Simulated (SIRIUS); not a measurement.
## A series of single points on Na

System: Na (1 atom in the cell).
Method: Kohn-Sham DFT of a periodic cell, PBE, dojo-sr-pbe-0.4.1-standard, no spin polarisation (SIRIUS 7.10.0).

The 7 runs differ only in the geometry, by an even scaling of the cell at fixed fractional positions. The structure derives from an entry of the Crystallography Open Database.

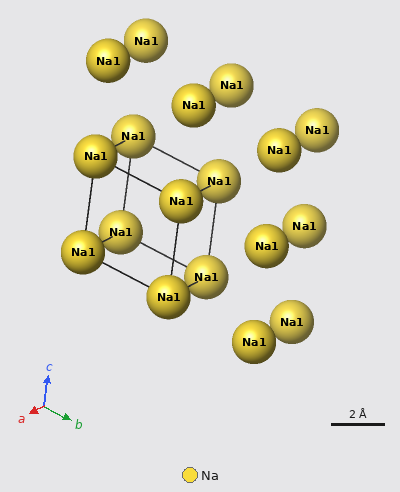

Figure 1. The structure of run 4 (spheres-only view of the cell of the calculation, repeated 1 × 2 × 2, seen slightly off an axis; atoms are numbered from 1 in the order of the input).

**Input of run 4**
```
{
  "control": {
    "processing_unit": "cpu",
    "verbosity": 2,
    "num_bands_to_print": 11,
    "print_forces": true,
    "print_stress": true
  },
  "parameters": {
    "electronic_structure_method": "pseudopotential",
    "xc_functionals": ["XC_GGA_X_PBE", "XC_GGA_C_PBE"],
    "gk_cutoff": 9.4,
    "pw_cutoff": 18.8,
    "ngridk": [9, 9, 9],
    "shiftk": [0, 0, 0],
    "smearing": "fermi_dirac",
    "smearing_width": 0.0018374661,
    "num_bands": 11,
    "num_mag_dims": 0,
    "num_dft_iter": 100,
    "energy_tol": 1e-08,
    "density_tol": 1e-06
  },
  "iterative_solver": {
    "type": "davidson",
    "min_tolerance": 1e-10
  },
  "mixer": {
    "type": "anderson",
    "beta": 0.7,
    "max_history": 8
  },
  "settings": {
    "tol_ne": 1e-10
  },
  "unit_cell": {
    "lattice_vectors": [
      [-4.045903632824, 4.045903632824, 4.045903632824],
      [4.045903632824, -4.045903632824, 4.045903632824],
      [4.045903632824, 4.045903632824, -4.045903632824]
    ],
    "atom_coordinate_units": "lattice",
    "atom_types": ["Na"],
    "atom_files": {
      "Na": "Na.json"
    },
    "atoms": {
      "Na": [
        [0.0, 0.0, 0.0]
      ]
    }
  }
}
```

Command:
```bash
upf_to_json Na.upf
OMP_NUM_THREADS=1 sirius.scf --input=sirius.json --output=out.json --task=0
```

Lattice vectors (Å) and fractional positions of run 4:
```
  -2.141000    2.141000    2.141000
   2.141000   -2.141000    2.141000
   2.141000    2.141000   -2.141000
Na  0.000000  0.000000  0.000000
```

Run 5 differs from it as follows:
```diff
-      [-4.045903632824, 4.045903632824, 4.045903632824],
-      [4.045903632824, -4.045903632824, 4.045903632824],
-      [4.045903632824, 4.045903632824, -4.045903632824]
+      [-4.072698477552, 4.072698477552, 4.072698477552],
+      [4.072698477552, -4.072698477552, 4.072698477552],
+      [4.072698477552, 4.072698477552, -4.072698477552]
```

**Results, with one run withheld**

| run | volume per atom (Å³) | free energy per atom, from the lowest run given (meV) | pressure (GPa) |
| --- | --- | --- | --- |
| 1 | 36.901 | 0.00 | 0.01 |
| 2 | 37.686 | 0.31 | −0.14 |
| 3 | 38.471 | 1.36 | −0.29 |
| 4 | 39.256 | 3.08 | −0.42 |
| 5 | 40.041 | ? | ? |
| 6 | 40.827 | 8.30 | −0.64 |
| 7 | 41.612 | 11.69 | −0.74 |

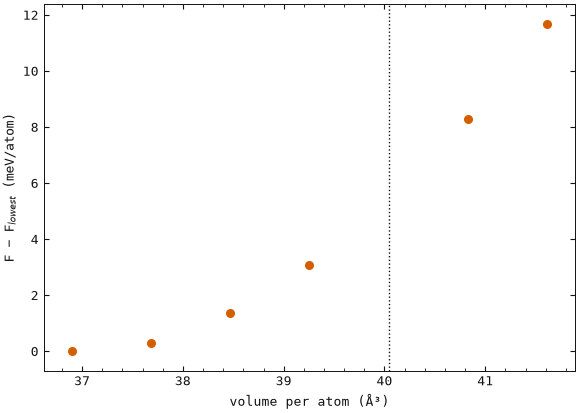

Figure 2. Free energy per atom of the runs given; the dotted line marks run 5.

Estimate the energy of run 5 from the others.

A cubic polynomial in V^(−2/3) (the Birch–Murnaghan form), fitted to the 6 runs given, misses them by under 0.01 meV per atom. With x = V^(−2/3) − 0.08685 Å⁻², it reads F = 2.6155 − 1624.1 x + 2.5376e+05 x² − 6.3995e+05 x³ (meV per atom). At run 5 it gives 5.41 meV per atom, and the run itself gives 5.42. The slope of the fit gives a pressure −dF/dV of −0.53 GPa there, and the run prints −0.54 GPa. The fit has its minimum at 36.982 Å³ per atom, where V d²F/dV² gives 7.74 GPa: the bulk modulus at this level, since symmetry fixes the shape and the positions.

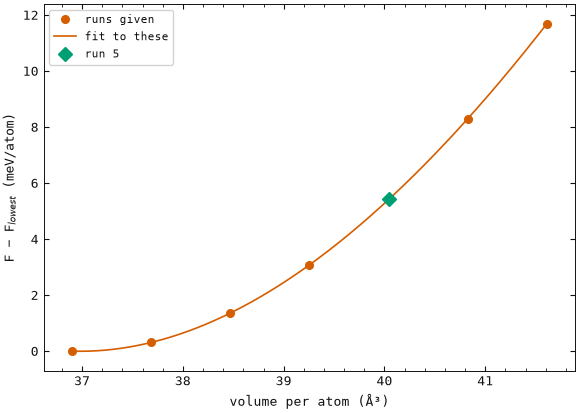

Figure 3. The fit and the withheld run.

**Some lines of the output (run 5)**
```
[...]
[find] Efermi                         :       0.04993839
[find] Total energy                   :     -45.71398334 (Ha),     -91.42796667 (Ry)
[find] Free energy (E-TS)             :     -45.71410525 (Ha),     -91.42821051 (Ry)
[find] Efermi                         :       0.04985022
[find] Total energy                   :     -45.71398334 (Ha),     -91.42796668 (Ry)
[find] Free energy (E-TS)             :     -45.71410526 (Ha),     -91.42821053 (Ry)
[find] Efermi                         :       0.04984497
[find] Total energy                   :     -45.71398335 (Ha),     -91.42796669 (Ry)
[find] Free energy (E-TS)             :     -45.71410527 (Ha),     -91.42821053 (Ry)
[find] Efermi                         :       0.04985049
[find] Efermi                         :       0.04985014
[find] Efermi                         :       0.04984999
[find] Efermi                         :       0.04985000
[find] Efermi                         :       0.04985001
```

Timing: 7 timed runs behind this (PBE single point) took 27 to 28 s of wall time each (median 27 s), on one thread of Arm Neoverse V1. The hosts were shared with other jobs.
